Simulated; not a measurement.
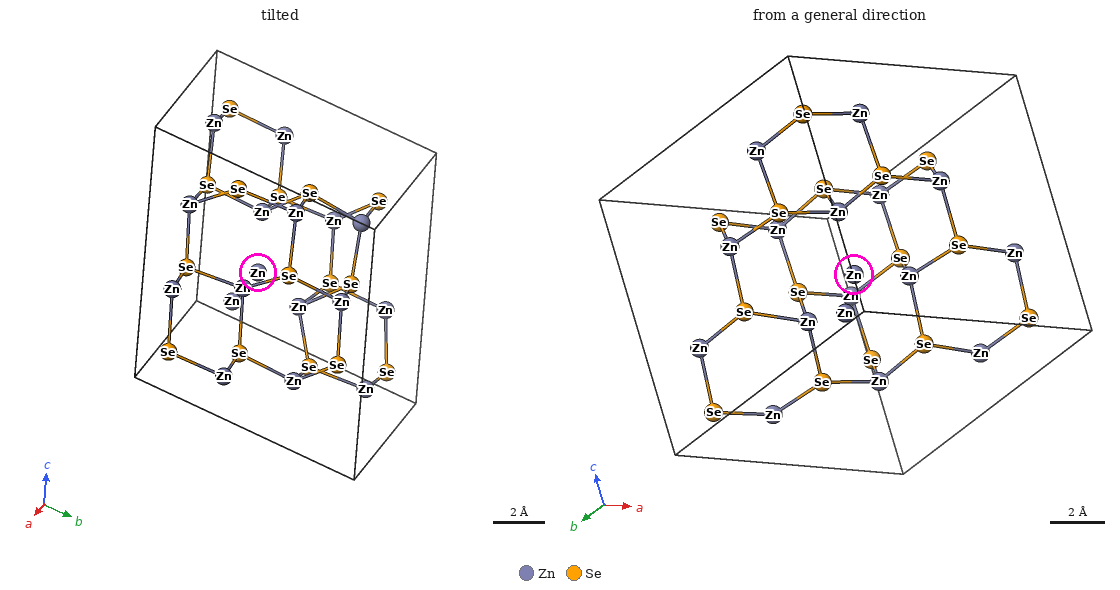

View slightly off an axis and from a general direction, drawn as a ball-and-stick model. The edges of the supercell are marked. The host is ZnSe, in a cell of 32 sites, and the cell carries a charge of -1. A ring marks the defect's site.

### What defect is present?

Zinc on a selenium site (an antisite). It has no bonds drawn to it. Some metal-metal contacts may not be counted.

Level of theory and settings: DFT PBE, scalar-relativistic, plane waves, PAW, a 420 eV plane-wave basis, a 2×2×2 mesh of k-points, Gaussian smearing of 0.01 eV, collinear spins.

### Does the cell have a net magnetic moment?

No net moment in this solution; with an odd number of electrons that comes from partly filled bands.

The atoms were relaxed in the host's cell with the program, DFT PBE, scalar-relativistic, plane waves, PAW.

The PBE relaxation behind this (32 atoms in its input) took 7.6 min (wall time) on 4 threads of Intel Xeon Platinum 8259CL (Skylake/Cascade Lake), with a peak memory of 4.2 GiB. The machine was shared with other jobs. The program was a development build.
